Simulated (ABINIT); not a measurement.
# TePt (R-3m) in ABINIT: reference runs

How does TePt come out in PBE? The cell is run as given and disturbed.

Everything below comes from runs of ABINIT 10.8.3 (patched build). Logs are shortened: lines on timing, memory, paths and dates and some standing lists are left out, and cuts for length are marked. The log counts tension as positive stress, the text compression.

## (1) The structure

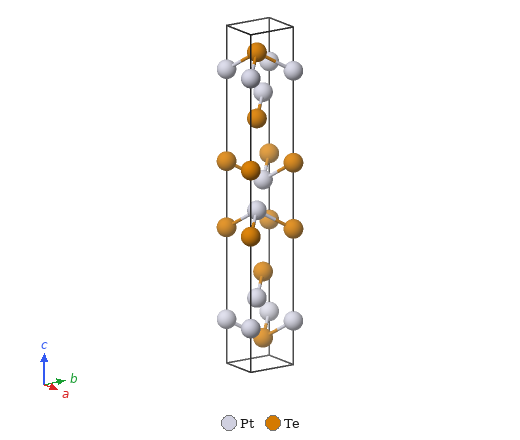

The structure, seen slightly off an axis (platinum light grey, tellurium orange).

## (2) Single point, PBE

Input file run.abi:

```
pp_dirpath "./"
pseudos "Pt.GGA_PBE-JTH.xml, Te.GGA_PBE-JTH.xml"

acell 13.3094739665 13.3094739665 13.3094739665
rprim
     0.2813497578     0.1624373584     0.9457570610
    -0.2813497578     0.1624373584     0.9457570610
     0.0000000000    -0.3248747168     0.9457570610
ntypat 2
znucl 78 52
natom 4
typat 1 1 2 2
xred
     0.1296666667     0.1296666667     0.1296666667
     0.8703333333     0.8703333333     0.8703333333
     0.4020000000     0.4020000000     0.4020000000
     0.5980000000     0.5980000000     0.5980000000

ecut 16.0
pawecutdg 32.0

kptopt 1
ngkpt 8 8 8
nshiftk 1
shiftk 0.0 0.0 0.0

ixc 11

nband 20
occopt 3
tsmear 0.00183747

nstep 100
tolvrs 1.0e-9

iomode 3
prtwf 0
prtden 0
prteig 0
prtebands 0
enunit 1
```

Potentials or basis: JTH PAW PBE v2.0.

Started as:

```
$ abinit run.abi > log 2>&1
```

run.abo:

```text
.Version 10.8.3 of ABINIT
 Symmetries : space group R-3 m (#166); Bravais hR (rhombohedral)
================================================================================
 Values of the parameters that define the memory need of the present run
     intxc =       0    ionmov =       0      iscf =      17    lmnmax =      18
     lnmax =       6     mgfft =      48  mpssoang =       3    mqgrid =    3001
     natom =       4  nloc_mem =       2    nspden =       1   nspinor =       1
    nsppol =       1      nsym =      12    n1xccc =       1    ntypat =       2
    occopt =       3   xclevel =       2
       mpw =        1886          nfft =      110592          nkpt =          65
 PAW method is used; the additional fine FFT grid is defined by:
   mgfftf=        72    nfftf =    373248
================================================================================
================================================================================

--------------------------------------------------------------------------------
------------- Echo of variables that govern the present computation ------------
--------------------------------------------------------------------------------
 -outvars: echo values of preprocessed input variables --------
            acell      1.3309473967E+01  1.3309473967E+01  1.3309473967E+01 Bohr
              amu      1.95080000E+02  1.27600000E+02
             ecut      1.60000000E+01 Hartree
           enunit           1
                       outvar_i_n : Printing only first  50 k-points.
              ixc          11
                       outvar_i_n : Printing only first  50 k-points.
         kptrlatt        8    0    0      0    8    0      0    0    8
          kptrlen      5.99138764E+01
            natom           4
            nband          20
            ngfft          48      48      48
          ngfftdg          72      72      72
             nkpt          65
            nstep         100
             nsym          12
           ntypat           2
                       prtocc : prtvol=0, do not print more k-points.
           occopt           3
        pawecutdg      3.20000000E+01 Hartree
         pawxcdev           0
           prtden           0
        prtebands           0
           prteig           0
            prtwf           0
            rprim      2.8134975780E-01  1.6243735840E-01  9.4575706100E-01
                      -2.8134975780E-01  1.6243735840E-01  9.4575706100E-01
                       0.0000000000E+00 -3.2487471680E-01  9.4575706100E-01
          spgroup         166
           tolvrs      1.00000000E-09
           tsmear      1.83747000E-03 Hartree
            typat      1  1  2  2
           useylm           1
                       outvars : Printing only first  50 k-points.
           xangst      1.4045651654E-17  1.0327178833E-17  2.5911420222E+00
                      -3.9669923915E-17 -5.5696891712E-18  1.7391958401E+01
                       5.0827734384E-17 -1.4565457948E-17  8.0332063701E+00
                      -7.3333517791E-17 -1.5051038332E-16  1.1949894053E+01
            xcart      2.6542434885E-17  1.9515539647E-17  4.8965487753E+00
                      -7.4965291635E-17 -1.0525187140E-17  3.2866038171E+01
                       9.6050497586E-17 -2.7524726421E-17  1.5180559952E+01
                      -1.3858026447E-16 -2.8442340358E-16  2.2582026994E+01
             xred      1.2966666670E-01  1.2966666670E-01  1.2966666670E-01
                       8.7033333330E-01  8.7033333330E-01  8.7033333330E-01
                       4.0200000000E-01  4.0200000000E-01  4.0200000000E-01
                       5.9800000000E-01  5.9800000000E-01  5.9800000000E-01
            znucl       78.00000   52.00000

================================================================================

 chkinp: Checking input parameters for consistency.

================================================================================
== DATASET  1 ==================================================================

--- !DatasetInfo
iteration_state: {dtset: 1, }
dimensions: {natom: 4, nkpt: 65, mband: 20, nsppol: 1, nspinor: 1, nspden: 1, mpw: 1886, }
cutoff_energies: {ecut:  16.0, pawecutdg:  32.0, }
electrons: {nelect:   3.20000000E+01, charge:   0.00000000E+00, occopt:   3.00000000E+00, tsmear:   1.83747000E-03, }
meta: {optdriver: 0, ionmov: 0, optcell: 0, iscf: 17, paral_kgb: 0, }
...

 Exchange-correlation functional for the present dataset will be:
  GGA: Perdew-Burke-Ernzerhof functional - ixc=11
  J.P.Perdew, K.Burke, M.Ernzerhof, PRL 77, 3865 (1996)

 Real(R)+Recip(G) space primitive vectors, cartesian coordinates (Bohr,Bohr^-1):
 R(1)=  3.7446173  2.1619558 12.5875290  G(1)=  0.1335250  0.0770907  0.0264812
 R(2)= -3.7446173  2.1619558 12.5875290  G(2)= -0.1335250  0.0770907  0.0264812
 R(3)=  0.0000000 -4.3239116 12.5875290  G(3)=  0.0000000 -0.1541814  0.0264812
[... 90 lines left out ...]
- [  4.0200E-01,   4.0200E-01,   4.0200E-01, Te]
- [  5.9800E-01,   5.9800E-01,   5.9800E-01, Te]
cartesian_forces: # hartree/bohr
- [ -1.04534625E-21,   3.64430033E-18,   7.24675609E-03, ]
- [ -1.17262714E-19,  -4.97405077E-18,  -7.24675609E-03, ]
- [  5.98119462E-19,   4.98184335E-19,  -1.24682504E-02, ]
- [ -4.79811402E-19,   8.31566105E-19,   1.24682504E-02, ]
force_length_stats: {min:   7.24675609E-03, max:   1.24682504E-02, mean:   9.85750326E-03, }
...

 Integrated electronic density in atomic spheres:
 ------------------------------------------------
 Atom  Sphere_radius  Integrated_density
    1        2.51622          8.70643070
    2        2.51622          8.70643070
    3        2.31107          3.10140192
    4        2.31107          3.10140192

================================================================================

 ----iterations are completed or convergence reached----

 Mean square residual over all n,k,spin=   14.864E-09; max=  35.275E-07
 reduced coordinates (array xred) for    4 atoms
       0.129666666700      0.129666666700      0.129666666700
       0.870333333300      0.870333333300      0.870333333300
       0.402000000000      0.402000000000      0.402000000000
       0.598000000000      0.598000000000      0.598000000000
 rms dE/dt=  1.2836E-01; max dE/dt=  1.5694E-01; dE/dt below (all hartree)
    1      -0.091218752284     -0.091218752284     -0.091218752284
    2       0.091218752284      0.091218752284      0.091218752284
    3       0.156944463654      0.156944463654      0.156944463654
    4      -0.156944463654     -0.156944463654     -0.156944463654

 cartesian coordinates (angstrom) at end:
    1      0.00000000000000     0.00000000000000     2.59114202218570
    2     -0.00000000000000    -0.00000000000000    17.39195840084457
    3      0.00000000000000    -0.00000000000000     8.03320637005817
    4     -0.00000000000000    -0.00000000000000    11.94989405297210

 cartesian forces (hartree/bohr) at end:
    1     -0.00000000000000     0.00000000000000     0.00724675608805
    2     -0.00000000000000    -0.00000000000000    -0.00724675608805
    3      0.00000000000000     0.00000000000000    -0.01246825043094
    4     -0.00000000000000     0.00000000000000     0.01246825043094
 frms,max,avg= 5.8874548E-03 1.2468250E-02   0.000E+00  0.000E+00  0.000E+00 h/b

 cartesian forces (eV/Angstrom) at end:
    1     -0.00000000000000     0.00000000000000     0.37264318079691
    2     -0.00000000000000    -0.00000000000000    -0.37264318079691
    3      0.00000000000000     0.00000000000000    -0.64114321540637
    4     -0.00000000000000     0.00000000000000     0.64114321540637
 frms,max,avg= 3.0274510E-01 6.4114322E-01   0.000E+00  0.000E+00  0.000E+00 e/A
 length scales= 13.309473966500 13.309473966500 13.309473966500 bohr
              =  7.043070307400  7.043070307400  7.043070307400 angstroms
 Fermi (or HOMO) energy (eV) =  -1.93064   Average Vxc (eV)= -10.58728
 Eigenvalues (   eV  ) for nkpt=  65  k points:
 kpt#   1, nband= 20, wtk=  0.00195, kpt=  0.0000  0.0000  0.0000 (reduced coord)
 -15.31597  -13.78622   -8.74615   -7.44069   -7.44069   -6.77724   -6.77724   -6.30862
  -4.99342   -4.99342   -3.92466   -3.92466   -3.66671   -1.25999   -1.25999   -1.09458
  -0.64323    0.91184    0.91184    2.73094
 prteigrs : prtvol=0 or 1, do not print more k-points.

--- !EnergyTerms
iteration_state     : {dtset: 1, }
comment             : Components of total free energy in Hartree
kinetic             :  2.05935094797739E+01
hartree             :  1.70128907638876E+01
xc                  : -1.38873773551717E+01
Ewald energy        : -6.33019979281669E+01
psp_core            :  1.48695255364377E+01
local_psp           : -4.90790679635422E+01
PAW spherical_terms :  3.06855584801434E+00
internal            : -7.07239616187672E+01
'-kT*entropy'       : -6.28624571648195E-04
total_energy        : -7.07245902433388E+01
total_energy_eV     : -1.92451414220023E+03
...

--- !EnergyTermsDC
iteration_state     : {dtset: 1, }
comment             : '"Double-counting" decomposition of free energy'
band_energy         : -7.58722694904113E+00
Ewald energy        : -6.33019979281669E+01
psp_core            :  1.48695255364377E+01
xc_dc               : -1.81905372859804E+01
PAW spherical_terms :  3.48625257926293E+00
internal            : -7.07239840474878E+01
'-kT*entropy'       : -6.28624571648195E-04
total_energy_dc     : -7.07246126720594E+01
total_energy_dc_eV  : -1.92451475251681E+03
...

--- !EnergyTermsWithPAWCore
iteration_state     : {dtset: 1, }
comment             : 'Components of total free energy, including PAW core contributions'
Total energy        : -5.04167114274334E+04
Total energy DC     : -5.04167114498621E+04
Total energy (eV)   : -1.37190860790405E+06
Total energy DC (eV): -1.37190860851437E+06
...

 Cartesian components of stress tensor (hartree/bohr^3)
  sigma(1 1)= -2.48095451E-04  sigma(3 2)=  0.00000000E+00
  sigma(2 2)= -2.48095451E-04  sigma(3 1)=  0.00000000E+00
  sigma(3 3)= -1.76819238E-04  sigma(2 1)=  0.00000000E+00

-Cartesian components of stress tensor (GPa)         [Pressure=  6.6002E+00 GPa]
- sigma(1 1)= -7.29922018E+00  sigma(3 2)=  0.00000000E+00
- sigma(2 2)= -7.29922016E+00  sigma(3 1)=  0.00000000E+00
- sigma(3 3)= -5.20220158E+00  sigma(2 1)=  0.00000000E+00

== END DATASET(S) ==============================================================
================================================================================

 -outvars: echo values of variables after computation  --------
            acell      1.3309473967E+01  1.3309473967E+01  1.3309473967E+01 Bohr
           etotal     -7.0724612672E+01
            fcart     -1.0453462529E-21  3.6443003330E-18  7.2467560881E-03
                      -1.1726271364E-19 -4.9740507728E-18 -7.2467560881E-03
                       5.9811946203E-19  4.9818433482E-19 -1.2468250431E-02
                      -4.7981140213E-19  8.3156610500E-19  1.2468250431E-02
            rprim      2.8134975780E-01  1.6243735840E-01  9.4575706100E-01
                      -2.8134975780E-01  1.6243735840E-01  9.4575706100E-01
                       0.0000000000E+00 -3.2487471680E-01  9.4575706100E-01
           strten     -2.4809545129E-04 -2.4809545062E-04 -1.7681923767E-04
                       0.0000000000E+00  0.0000000000E+00  0.0000000000E+00
           xangst      1.4045651654E-17  1.0327178833E-17  2.5911420222E+00
                      -3.9669923915E-17 -5.5696891712E-18  1.7391958401E+01
                       5.0827734384E-17 -1.4565457948E-17  8.0332063701E+00
                      -7.3333517791E-17 -1.5051038332E-16  1.1949894053E+01
             xred      1.2966666670E-01  1.2966666670E-01  1.2966666670E-01
                       8.7033333330E-01  8.7033333330E-01  8.7033333330E-01
                       4.0200000000E-01  4.0200000000E-01  4.0200000000E-01
                       5.9800000000E-01  5.9800000000E-01  5.9800000000E-01
 Calculation completed.
```

Wall time 4.2 min (1 thread of Arm Neoverse V1, shared host); peak memory 0.3 GiB.

What came out:

```
Free energy                                           : -1924.5148 eV
Pressure                                              : 6.6 GPa
Largest force                                         : 0.641 eV/Å
Band gap on the k mesh                                : none (metal or under the smearing width)
Valence electrons inside the program's atomic spheres : Pt 8.71; Te 3.10
```

Forces in eV/Å, atoms in the order of the input:
```
Pt   0.000  0.000  0.373
Pt   0.000  0.000 -0.373
Te   0.000  0.000 -0.641
Te   0.000  0.000  0.641
```

Stress tensor (GPa, compression positive):
```
7.30 0.00 0.00
0.00 7.30 0.00
0.00 0.00 5.20
```

Spin-orbit coupling is left out, which matters for the levels of Pt, Te.

## (3) Single point, PBE (atoms moved at random, drawn with an rms of 0.05 Å)

Input file run.abi:

```
# Pseudopotentials
pp_dirpath "./"
pseudos "Pt.GGA_PBE-JTH.xml, Te.GGA_PBE-JTH.xml"

# Structure
acell 3*1.0 Angstrom
rprim
     1.9815661262     1.1440577364     6.6610334788
    -1.9815661262     1.1440577364     6.6610334788
     0.0000000000    -2.2881154728     6.6610334788
ntypat 2
znucl 78 52
natom 4
typat 1 1 2 2
xred
     0.1263410000     0.1369850000     0.1219410000
     0.8594590000     0.8866000000     0.8683810000
     0.4056150000     0.3988250000     0.4023400000
     0.5942080000     0.5959580000     0.5999930000
chkprim 0
chksymtnons 0
tolsym 1.0e-6

# Plane-wave basis
ecut 16.0
pawecutdg 32.0

# k points
kptopt 1
ngkpt 8 8 8
nshiftk 1
shiftk 0.0 0.0 0.0

# Exchange and correlation
ixc 11

# Bands and occupations
nband 20
occopt 3
tsmear 0.00183747

# SCF cycle
nstep 100
tolvrs 1.0e-9

# Output
iomode 3
prtwf 0
prteig 0
prtebands 0
enunit 2
prtden 1
prtvha 1
prtvclmb 1
prtpot 1
```

Potentials or basis: JTH PAW PBE v2.0.

Started as:

```
$ abinit run.abi > log 2>&1
```

It took 19 min on 1 thread of Arm Neoverse V1, shared host; peak memory 0.53 GiB.

Results (log left out):

- Free energy: -1924.4346 eV
- Pressure: 7.7 GPa
- Largest force: 1.196 eV/Å
- Band gap on the k mesh: none (metal or under the smearing width)

Forces in eV/Å, atoms in the order of the input:
```
Pt   0.156 -0.264  0.788
Pt   0.683 -0.185 -0.938
Te  -0.320  0.199 -0.898
Te  -0.519  0.249  1.048
```

Stress tensor (GPa, compression positive):
```
 8.75 -0.12  0.01
-0.12  8.44  0.25
 0.01  0.25  5.95
```

Levels at points of the mesh, in eV from the Fermi level:
| k point | band 13 | band 14 | band 15 | band 16 | band 17 | band 18 | band 19 | band 20 |
| --- | --- | --- | --- | --- | --- | --- | --- | --- |
| (0.00, 0.00, 0.00) | -1.82 | 0.75 | 0.77 | 0.88 | 1.40 | 2.88 | 2.90 | 4.62 |
| (0.50, 0.00, 0.00) | -2.53 | -2.06 | -1.97 | -1.07 | 0.29 | 1.35 | 2.09 | 3.81 |
| (0.00, 0.50, 0.00) | -2.61 | -2.00 | -1.98 | -1.10 | 0.27 | 1.38 | 2.04 | 3.87 |
| (0.50, 0.50, 0.00) | -2.57 | -1.99 | -1.71 | -1.28 | -1.16 | 2.47 | 3.75 | 4.79 |
| (0.00, 0.00, 0.50) | -2.58 | -2.02 | -1.99 | -1.08 | 0.28 | 1.37 | 2.05 | 3.85 |
| (0.50, 0.00, 0.50) | -2.58 | -1.97 | -1.73 | -1.29 | -1.16 | 2.47 | 3.74 | 4.81 |
| (0.00, 0.50, 0.50) | -2.53 | -2.01 | -1.71 | -1.27 | -1.16 | 2.46 | 3.86 | 4.80 |
| (0.50, 0.50, 0.50) | -1.77 | -1.51 | 1.26 | 1.31 | 1.99 | 2.01 | 3.58 | 4.57 |

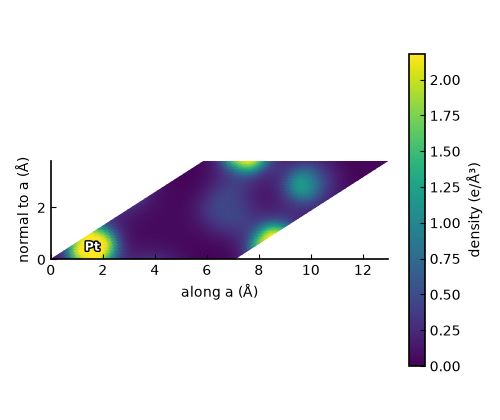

Electron density as the program wrote it (valence pseudo-density with compensation charges) in the ac plane at y = 0.137 (fractional), which holds Pt.

Caveat: the atomic spheres overlap.
